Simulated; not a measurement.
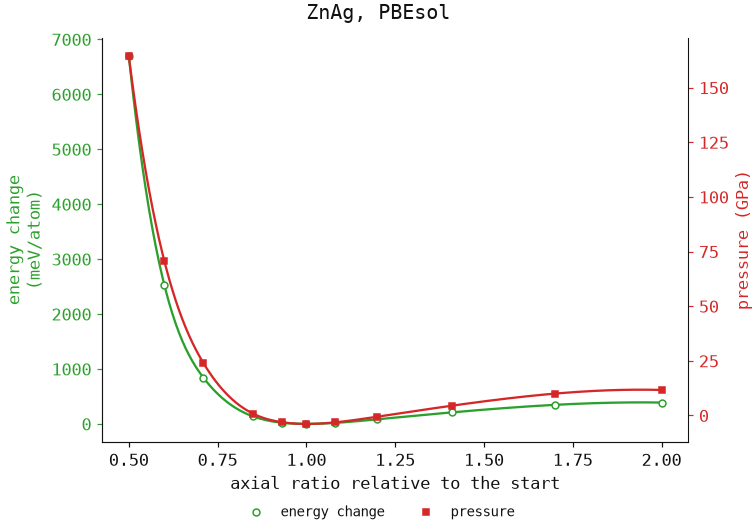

Computed with an electronic-structure code: deformation of a crystal at fixed volume, lengths along the axis scaled against those across it, fractional coordinates fixed, by plane-wave density functional theory with PAW datasets, free energies less that of the undisturbed cell, pressure positive in compression; scalar-relativistic. Level: PBEsol, no spin polarisation.

wave cutoff 420 eV; k mesh 16×16×16; occupations Gaussian; smearing width 0.15 eV; k shift (0, 0, 0) (mesh steps); start as given; path trigonal; axis direction (0.5774, 0.5774, 0.5774) (Cartesian unit vector).

Structure:
```xyz
2
Lattice="3.1560 0.0000 0.0000 0.0000 3.1560 0.0000 0.0000 0.0000 3.1560" Properties=species:S:1:pos:R:3 pbc="T T T"
Zn    1.5780    1.5780    1.5780
Ag    0.0000    0.0000    0.0000
```

**Figure.** Energy change and pressure against relative axial ratio for ZnAg, space group Pm-3m (No. 221).

The energy change is 6692 meV/atom at relative axial ratio 0.50 and 389 meV/atom at 2.00; the lowest computed point is at relative axial ratio 1.00 (0 meV/atom). The pressure goes from 164 GPa at relative axial ratio 0.50 to 12 GPa at 2.00, not monotonically, with a low of −4 GPa at 1.00, and changes sign near 0.87 and 1.22.

Keep in mind: atoms far too close at some points of the scan; reference crystal is not relaxed.

Cost: 11 of the runs behind this (PBEsol single point; inputs of 2 atoms) took 4.7 to 22 s of wall time each (median 15 s), on one thread of Arm Neoverse V1 or Arm Neoverse V2. Launch command: `dft run input.yaml --threads 1 --pin off --max-ram 2560MiB --backend cpu --events-out ev --progress --plain --runs-dir out`. The hosts were shared, so the times are rough. The program was a development build.
